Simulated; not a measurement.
ZnSe (space group P6_3mc, No. 186): a calculation's input that goes back to an entry of the Crystallography Open Database (an earlier step may have relaxed or displaced it).

Space group P6_3mc (No. 186). a = 3.980 Å, b = 3.980 Å, c = 6.530 Å, α = 90.00°, β = 90.00°, γ = 120.00°
```tsv
atom	site	symmetry	x	y	z
Zn	2b	3m.	0.3333	0.6667	0.5000
Se	2b	3m.	0.3333	0.6667	0.8850
```

Describe the stacking along c, with columns A (0, 0), B (1/3, 2/3), C (2/3, 1/3) of the hexagonal mesh.

Zn(C) – Se(C) – Zn(B) – Se(B) (four layers in 6.53 Å).

Se layers alone: CB, the hexagonal close-packed type.

Zn: two tetrahedral sites, counted in one hexagonal cell.

Polytype symbol 2H, the symbol of a tetrahedral polytype (number of double layers in the repeat and lattice).

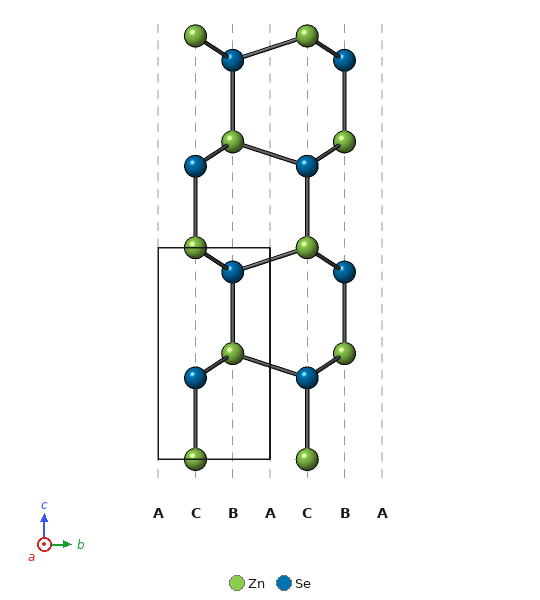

The picture looks along a close-packed row of the hexagonal mesh; c points upwards. The dashed lines mark the three columns A (0, 0), B (1/3, 2/3) and C (2/3, 1/3). The sequence starts with the first layer at or above the cell's origin.

Timing: the PBE single point behind this (16 atoms in its input) took 6 s (wall time) on 4 threads (processor not recorded). The command was `dft run input.yaml --threads 4 --pin off --max-ram 5120MiB --backend cpu --events-out ev --progress --plain --runs-dir out`. The program was a development build.
